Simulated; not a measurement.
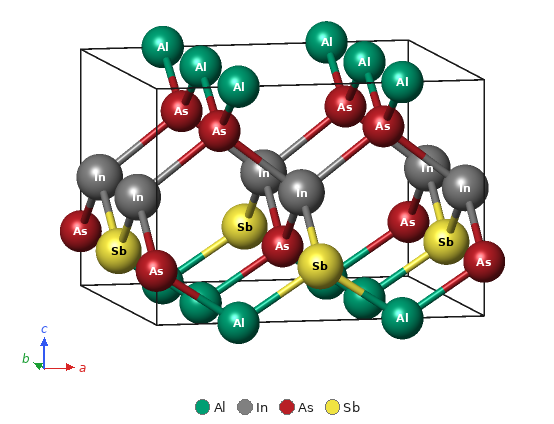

Drawn in the ball-and-stick manner and seen slightly off an axis. Atoms at the boundary of the conventional unit cell (the box) are drawn once for each face, edge or corner they touch.

Size of the cell: a = 8.491 Å, b = 8.491 Å, c = 6.007 Å, α = 90.00°, β = 90.00°, γ = 90.00°.

The composition is Al2In2SbAs3.

State the lattice type.

Base-centred orthorhombic.

Determine the space group.

Cmm2 (No. 35), with Al on 4d, In on 4e, As on 2a, Sb on 2b and As on 4c.

Which atoms are bonded to As?

Each As has two Al and two In in a tetrahedral arrangement (about 2.5 Å to Al, 2.7 Å to In).

How far does the bonding extend?

The bonds build a three-dimensional framework.

Starting structure: a structure listed in the Materials Project, with elements exchanged, so it need not be a known form of the compound. Earlier steps of the study, as a rule a relaxation of our own, may have changed the cell and positions, so they can lie some per cent off the listed ones. It was set up as input for a calculation with the program.

Run time: the r2SCAN cell relaxation behind this (8 atoms in its input) was stopped at its time limit after 12 min of wall time on one thread of Intel Xeon at 2.5 GHz (Skylake/Cascade Lake), with a peak memory of 1.1 GiB. The host was shared, and the program was a development build.
